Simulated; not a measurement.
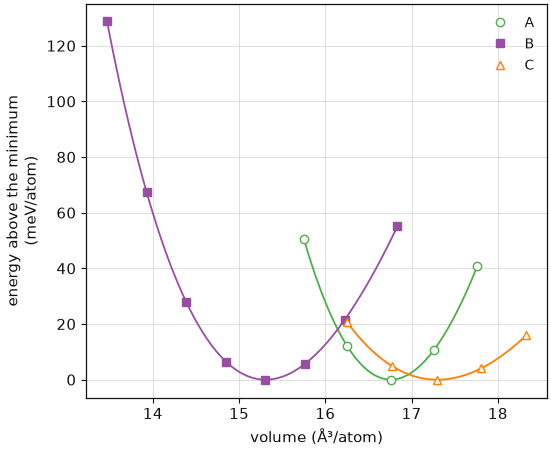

The plot gives the computed energy above the minimum against volume, with one curve for each compound, for HfOs, MgAu and ZnAu (all in space group Pm-3m (No. 221)). The labels are replaced by letters.

Method: third-order Birch-Murnaghan fit to density functional energies at scaled volumes of the given relaxed cell, shape and atoms relaxed at each volume (as far as symmetry leaves them free); energies count from the fitted minimum; plane waves with PAW datasets, Γ-centred k mesh. Level: PBEsol, no spin polarisation.

wave cutoff 420 eV; k mesh 14×14×14; occupations Gaussian; smearing width 0.1 eV.

**Which letter stands for which compound?**

A: HfOs; B: ZnAu; C: MgAu.

Time and hardware: 18 of the runs behind this took 2.7 to 36 s of wall time each (median 5.2 s), on 1 to 2 threads of Arm Neoverse V1 or Intel Xeon Platinum 8488C (Sapphire Rapids). Shared hosts; development build.
